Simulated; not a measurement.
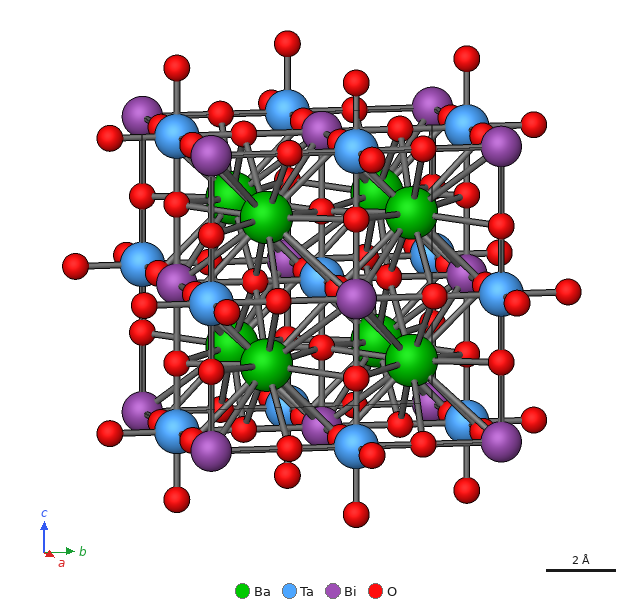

The figure gives a ball-and-stick picture of the atoms, viewed slightly off an axis. Lines trace the edges of the conventional unit cell. Some neighbours outside the box are added.

Cell parameters: a = 8.69 Å, b = 8.69 Å, c = 8.69 Å, α = 90.00°, β = 90.00°, γ = 90.00°.

The composition is Ba2TaBiO6.

**What lattice type does the structure have?**

Face-centred cubic.

**Space group?**

Fm-3m (No. 225), with Ba on 8c, Ta on 4b, Bi on 4a and O on 24e.

**Which textbook structure type do you recognise?**

Double perovskite (elpasolite, K₂NaAlF₆ type).

**What is the coordination of O?**

Four Ba, one Ta and one Bi in a distorted octahedral arrangement (about 3.1 Å to Ba, 2.0 Å to Ta, 2.3 Å to Bi).

**How far does the bonding extend?**

The bonds build a three-dimensional framework.

Starting structure: a structure listed in the Materials Project. Earlier steps of the study may have refined or changed the cell and positions. A calculation with the program used it as input.

Run time: the PBE single point behind this (10 atoms in its input) took 3.4 s of wall time on 2 threads of Arm Neoverse V1, with a peak memory of 0.51 GiB. The host was shared, and the program was a development build.
